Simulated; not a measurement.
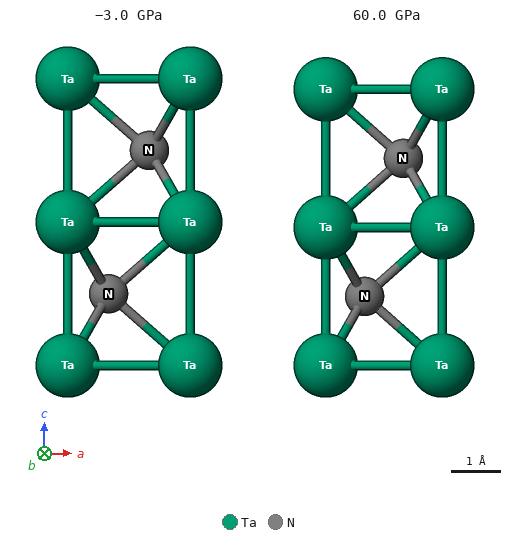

Solid TaN (set up in P6_3/mmc), relaxed (cell and atoms) at several target pressures. The picture shows the first and the last member. A ball-and-stick model of the cell of the calculation, seen along the b axis.

Computed with an electronic-structure code: DFT PBEsol, scalar-relativistic, plane waves, PAW. Settings: plane-wave cutoff 420 eV; k-point mesh 18 × 18 × 8; occupations gaussian; smearing width 0.1 eV; no spin polarisation; cell and atoms relaxed; force threshold 0.008 eV/Å.

```csv
pressure (GPa),volume (Å³/atom),a (Å),c (Å)
−3.0,10.687,2.899,5.875
0.0,10.594,2.889,5.861
3.0,10.507,2.881,5.847
8.0,?,?,?
15.0,10.187,2.849,5.797
30.0,9.849,2.814,5.744
60.0,9.308,2.757,5.656
```

Estimate the missing row from the others, and compare with the calculation.

Murnaghan's form V = V₀(1 + B′P/B₀)^(−1/B′), with V₀ = 10.594 Å³ from the row at zero pressure, fits the other rows with B₀ = 354 GPa and B′ = 4.00 (largest miss 0.001 Å³). At 8.0 GPa it gives 10.594 × (1 + 4.00 × 8.0/354)^(−1/4.00) = 10.367 Å³ per atom. The calculation gives 10.367 Å³/atom (a = 2.867 Å, c = 5.826 Å). The estimate is right to the digits shown. From the first member to the last: Ta–Ta 2.899 → 2.757 Å, Ta–Ta 2.938 → 2.828 Å, N–Ta 2.227 → 2.129 Å.

The whole series:

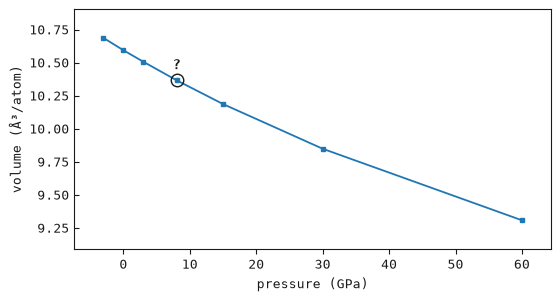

Timing: 7 of the runs behind this (inputs of 4 atoms) took 11 to 51 s of wall time each (median 24 s), on 1 to 2 threads of Intel Xeon 6975P-C (Granite Rapids) or Intel Xeon Platinum 8488C (Sapphire Rapids). Of these: PBEsol cell relaxation, 11 s on 2 threads. The hosts were shared, so the times are rough. The program was a development build.
